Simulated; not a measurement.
## Nb2N: single-point calculation

- system: Nb2N (P-3m1, 3 atoms in the cell)
- method: DFT, PBE, plane waves, PAW

The structure derives from a Materials Project entry. The run did not end well.

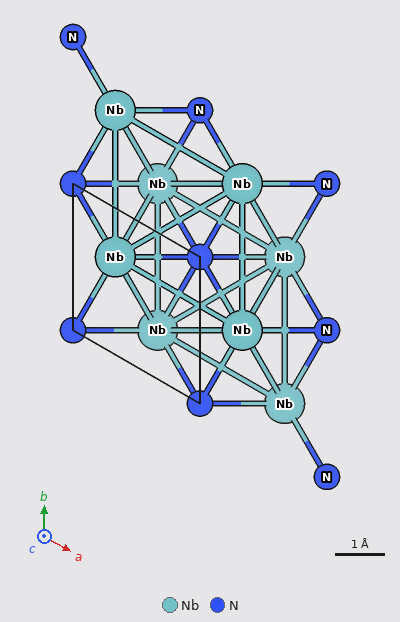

**Figure 1.** The structure as given in the input (ball-and-stick view of the cell of the calculation, repeated 2 × 2 × 1, along the c axis). Near neighbours in the crystal (not all of them lie inside the picture): Nb has 3 N at 2.10 Å and 12 Nb at 2.87 to 3.00 Å; N has 6 Nb at 2.10 Å.

**Input file**
```yaml
crystal:
  lattice:
    - [2.9986247452, 0.0, 0.0]
    - [-1.4993123726, 2.5968852058, 0.0]
    - [0.0, 0.0, 4.6804587731]
  atoms:
    - { symbol: Nb, position: [0.6666666667, 0.3333333333, 0.2451092715] }
    - { symbol: Nb, position: [0.3333333333, 0.6666666667, 0.7548907285] }
    - { symbol: "N", position: [0.0, 0.0, 0.5] }
basis:
  ecutwfc: 420
kpoints:
  mp_grid: { grid: [18, 18, 10] }
hamiltonian:
  xc: pbe
scf:
  occupations: { method: gaussian, width: 0.1 }
  lower_state_search: full
output:
  forces: true
  eigenvalues: true
  stress: true
```

Run on 1 thread of Intel Xeon @ 2.70GHz, 189 GiB of memory available, shared host.

Launched with:
```bash
dft run input.yaml --threads 1 --pin off --max-ram 2560MiB --backend cpu --events-out ev --progress --plain --runs-dir out
```

**The program's output**
```
the run goes by scf.lower_state_search full: where its kind and settings allow, a search for a lower-energy state can add stability tests and further SCF calculations, which can take many times as long as the SCF (see the manual's entry of the key); standard usually adds fewer, off none
Engine: dft, x86_64-unknown-linux-gnu
Pseudopotentials: kind: paw
Pseudopotential: Nb, paw, valence charge 13, recommended cutoff 420 eV (normal), Nb.paw
Pseudopotential: N, paw, valence charge 5, recommended cutoff 420 eV (normal), N.paw
Functional definition: PBE
  parameter kappa = 0.804
  parameter beta = 0.06672455060314922
  exchange = pbe_x(kappa = kappa, mu = beta*pi^2/3)
  correlation = pbe_c(beta = beta)
Crystal: 3 atoms, lattice volume = 36.447 Å³
Basis set: ecut = 420 eV, 699 PW (Γ), exchange–correlation on 48×48×64 points (8 copies of the dense FFT grid, shifted against one another)
Bands: 20, of which v1, the nominal top of the filled ones, is band 16 counted from 1 (15 counted from 0)
Symmetry: 12 space group operations
Space group: P-3m1 (ITA 164), of the structure as read, at distance tolerance 3.3e-5 Å
k-points: 330 of 3240
Non-local potential: Nb, projectors of the file, l = 0: 3, l = 1: 2, l = 2: 2, l = 3: 1
Non-local potential: N, projectors of the file, l = 0: 2, l = 1: 2, l = 2: 1
PAW form: soft (Blöchl's): semilocal exchange-correlation on the pseudo side does not see the compensation charge
PAW one-centre angular grid: Nb, 590 points (default); XC on 64 Gauss nodes
PAW one-centre angular grid: N, 110 points (default); XC on 64 Gauss nodes
Initial density: superposition of atomic densities (neutral atoms: chi_scale 0, normalization atom), corrected by the library's trained network
Initial wavefunctions: pseudopotential atomic-orbital guess
Functional: x = pbe(κ = 0.804, μ = 0.2195149727645171), c = pbe(β = 0.06672455060314922)
SCF iter   1: F=—  HF=-9490.471846 eV  |F-HF|=—  |Δ(HF+E_count)|=         —  Δρ=6.08e-3  dr2=7.57e-3  ethr=1.77e-3  ⟨swp⟩=5.0  Hψ=29171  notcnv=0
preconditioner: auto → none  [metal: Δε(μ)=0.003 eV  Ē_g=8.142 eV  σ=0.100 eV  W_gap=0.02  n_scr=8 (ndim 8)  ℏωp=23.8 eV  f_vac=0.000  D(μ)=1.35/eV (n_scr^D=8)  sad-step TF]
SCF iter   2: F=—  HF=-9490.470661 eV  |F-HF|=—  |Δ(HF+E_count)|=   1.18e-3  Δρ=3.58e-3  dr2=2.89e-3  ethr=2.44e-5  ⟨swp⟩=1.0  Hψ=9248  notcnv=0
SCF iter   3: F=—  HF=-9490.470459 eV  |F-HF|=—  |Δ(HF+E_count)|=   2.02e-4  Δρ=5.98e-4  dr2=2.04e-4  ethr=9.32e-6  ⟨swp⟩=2.5  Hψ=10431  notcnv=0
SCF iter   4: F=—  HF=-9490.470426 eV  |F-HF|=—  |Δ(HF+E_count)|=   3.32e-5  Δρ=1.90e-4  dr2=3.07e-5  ethr=6.59e-7  ⟨swp⟩=2.0  Hψ=9514  notcnv=0
SCF iter   5: F=—  HF=-9490.470426 eV  |F-HF|=—  |Δ(HF+E_count)|=   2.39e-7  Δρ=5.73e-5  dr2=1.14e-6  ethr=9.90e-8  ⟨swp⟩=2.0  Hψ=9661  notcnv=0
SCF iter   6: F=-9490.470426 eV  HF=-9490.470426 eV  |F-HF|=1.28e-9  |Δ(HF+E_count)|=   9.07e-8  Δρ=1.50e-5  dr2=3.60e-8  ethr=3.23e-10  ⟨swp⟩=4.0  Hψ=27248  notcnv=0
SCF 1 converged in 6 iterations: F = -9490.470426 eV  dr2 = 3.60e-8
  greatest PAW one-centre occupation: 0.998 electrons in one spin orbital (limit 2), on the Nb atom at site 1 (counted from 0), in its partial waves of l = 0
Symmetry: 1 space group operations
k-points: 1624 of 3240 (time reversal used)
Initial density: read from a saved state, or passed on in memory by an earlier SCF of this step, an earlier step, the calling program or the single point that the run made first
iter 1 solved again at ethr=3.82e-8 eV; its pass at ethr=3.10e-3 eV (dr2=1.19e-5 eV) is discarded
SCF iter   1: F=—  HF=-9490.470426 eV  |F-HF|=—  |Δ(HF+E_count)|=         —  Δρ=1.50e-5  dr2=3.59e-8  ethr=3.82e-8  ⟨swp⟩=3.2  Hψ=235169  notcnv=0
preconditioner: auto → none  [metal: Δε(μ)=0.004 eV  Ē_g=8.136 eV  σ=0.100 eV  W_gap=0.02  n_scr=8 (ndim 8)  ℏωp=23.8 eV  f_vac=0.000  D(μ)=1.36/eV (n_scr^D=8)]
Step cancelled. What follows is not a result of the run: it is the report of the last solve that finished, which converged after 6 SCF iterations.
Free energy (F): -9490.470426 eV
Harris-Foulkes:  -9490.470426 eV  (|F-HF|=1.28e-9)
Internal energy: -9490.463638 eV  (E = F + TS)
E sigma→0 (E₀):  -9490.467032 eV
Entropy (-TS):   -0.006788 eV (-2.263 meV/atom)
Fermi energy:    20.919818 eV
--- Per-component energies (eV) ---
  E_band       = -35.902752
  E_kinetic    = 935.919220
  E_local      = -1392.440705  (includes V_loc(G=0)·N_el)
  E_nonlocal   = 283.109732
  E_hartree    = 441.072264
  E_xc         = -417.091004
  E_vxc        = -510.319907  (∫ρ·V_xc dr)
  E_paw        = -6274.083656  (= ΣΔE_a)
  E_vpaw       = -234.314777  (= ΣTr[D̂ρ^β])
  E_aug_tail   = 0.000117  (compensation charges beyond the density's cutoff)
  E_ewald      = -3066.949607
  E_smearing   = -0.006788  (= −TS)
  E_closure    = -0.000000  (closes the sum)
  Σ components = -9490.470426   (vs F -9490.470426, Δ=0.00e0)
--- Forces (eV/Å), atoms counted from 1 ---
  atom   1  Nb     0.00000000    -0.00000000    -0.00245907
  atom   2  Nb     0.00000000     0.00000000     0.00245907
  atom   3  N     -0.00000000     0.00000000     0.00000000
  max |Σ_I F_I| component: 4.34e-19 eV/Å
--- Stress (GPa, compression-positive) ---
       39.361283      -0.000000       0.000000
       -0.000000      39.361283       0.000000
        0.000000       0.000000      39.371634
  P = ⅓ Tr σ = 39.3647 GPa (393.647 kbar)
--- Band table (eV; the first three rows and the last of 330) ---
  k-point 0: bands = ["-34.4295", "-34.1453", "-11.4024", "-10.0727", "-10.0727", "-9.8759", "-9.8759", "-9.7227", "4.2360", "12.9654", "14.7720", "14.7720", "17.7883", "20.2130", "20.5996", "20.5996", "21.0882", "21.0882", "21.3758", "22.0484"]
  k-point 1: bands = ["-34.4227", "-34.1524", "-11.3655", "-10.0681", "-10.0681", "-9.8805", "-9.8805", "-9.7680", "4.2608", "12.9470", "14.7497", "14.7497", "17.8396", "20.0058", "20.4811", "20.4811", "21.1643", "21.1643", "21.6345", "22.2699"]
  k-point 2: bands = ["-34.4031", "-34.1731", "-11.2578", "-10.0549", "-10.0549", "-9.8975", "-9.8939", "-9.8939", "4.3262", "12.8987", "14.6932", "14.6932", "17.9724", "19.6684", "20.1998", "20.1998", "21.5052", "21.5052", "22.1186", "22.7155"]
  k-point 329: bands = ["-34.1339", "-34.1339", "-10.9939", "-10.9939", "-10.8422", "-10.6932", "-9.9726", "-9.9726", "4.7280", "13.6319", "13.6319", "14.7298", "18.4681", "19.4617", "19.4617", "21.5002", "21.7809", "21.7809", "25.1264", "25.1264"]
End of that report.
Error: SIGTERM received: cancelled by the caller after 1 completed SCF iterations
```

**Outcome**

- outcome: stopped at the time limit
- space group (tolerance 0.01 Å): P-3m1 (164)
- wall time: 84 s
- peak memory: 1.3 GiB

Settings chosen away from the usual ones: scf.lower_state_search set to full. The run was cut off by its time limit, so the output is incomplete.
